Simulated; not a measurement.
# Si: what the fields show

```yaml
crystal:
  lattice:
    - [4.67160, 0.00000, 0.00000]
    - [0.00000, 4.67160, 0.00000]
    - [0.00000, 0.00000, 2.57877]
  atoms:
    - { symbol: Si, position: [0.50000, 0.00000, 0.25000] }
    - { symbol: Si, position: [0.00000, 0.50000, 0.75000] }
    - { symbol: Si, position: [0.00000, 0.00000, 0.50000] }
    - { symbol: Si, position: [0.50000, 0.50000, 0.00000] }
```

Space group I4₁/amd; a structure from a database of computed crystals, not necessarily the ambient phase; changed on purpose from its base cell (strain -0.015 along x and y, -0.030 along z, atoms carried along); computed pressure about 11 GPa in this cell.

The calculation used DFT r2SCAN, scalar-relativistic, plane waves, PAW.

In a PAW calculation such maps are meaningful between the atoms, not at the nuclei.

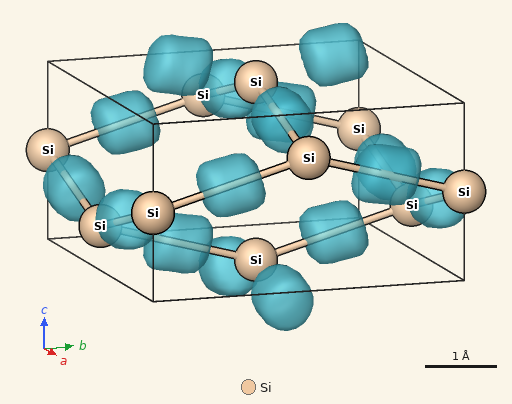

Figure 1. Isosurface of the electron localisation function at 0.8 (cyan), seen slightly off an axis. Only the valence region is drawn (cores and ρ < 0.01 e/Å³ removed). Sticks mark near contacts.

Where are the electrons localised?

The surface consists of eight regions between bonded Si–Si atoms, counted in one cell of 4 atoms. Regions shared between cells count once. Profiles from the grid: Si–Si (2.42 Å): the ELF peaks at about 0.90 between the atoms.

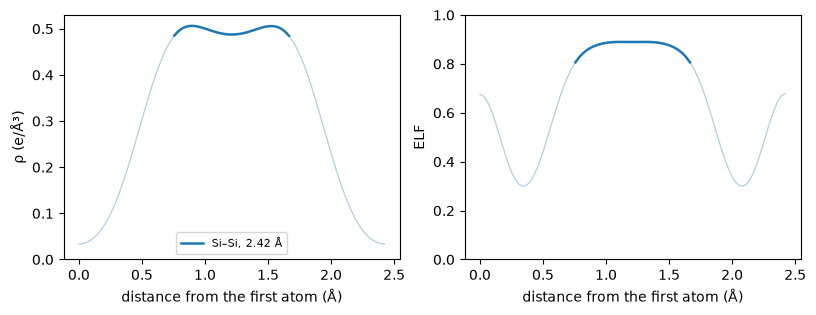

Figure 2. Valence electron density and ELF along straight lines between neighbouring atoms. Thin, pale parts lie inside the atomic spheres.

What can be read from the curves?

Si–Si (2.42 Å): the density is about 0.49 e/Å³ at the midpoint; the ELF peaks at about 0.90 between the atoms.

Does the calculation give a band gap?

It has no gap at the Fermi level in this calculation.

Run time: the r2SCAN single point behind this (2 atoms in its input) took 44 s on one thread of Intel Xeon at 2.5 GHz (Skylake/Cascade Lake), with a peak memory of 0.56 GiB. The command was `dft run input.yaml --threads 1 --pin off --max-ram 2560MiB --backend cpu --events-out ev --progress --plain --runs-dir out`. The host was shared, and the program was a development build.
